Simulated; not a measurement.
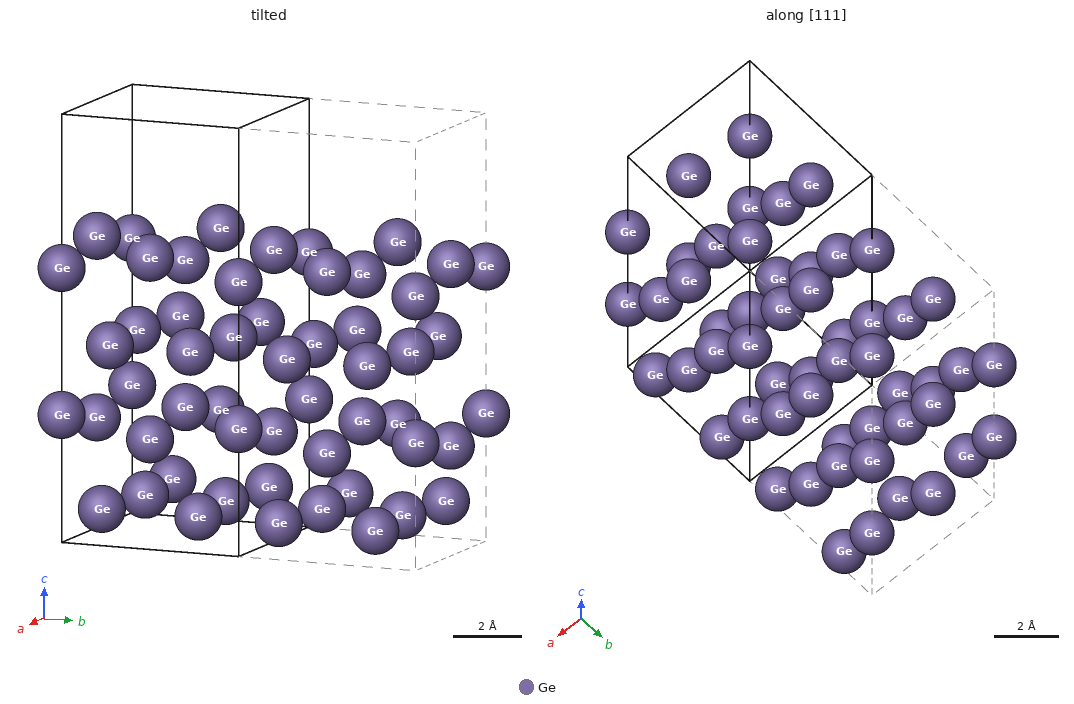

Spheres-only representation of a periodic structure, projected slightly off an axis and along [111]. The drawing covers 1×2×1 cells, and the solid lines enclose one conventional unit cell. Cell: a = 5.224 Å, b = 5.702 Å, c = 12.873 Å, α = 90.00°, β = 90.00°, γ = 90.00°.

Give a description of the structure.

The element is germanium. The space group is Cmm2 (No. 35); the lattice is base-centred orthorhombic. The cell holds 16 atoms.

The cell started as a structure listed in the Materials Project. The crystal was then opened or pressed together across a cut. The program was used for an electronic-structure calculation on it.

At this level of theory the run's own cell isn't at rest (forces up to 0.6 eV/Å), so its distances can differ from those at equilibrium, the more so the softer the solid.

Time and hardware: the PBEsol single point behind this (8 atoms in its input) took 71 s on 2 threads of Arm Neoverse V2, with a peak memory of 1.2 GiB. The host was shared, and the program was a development build.
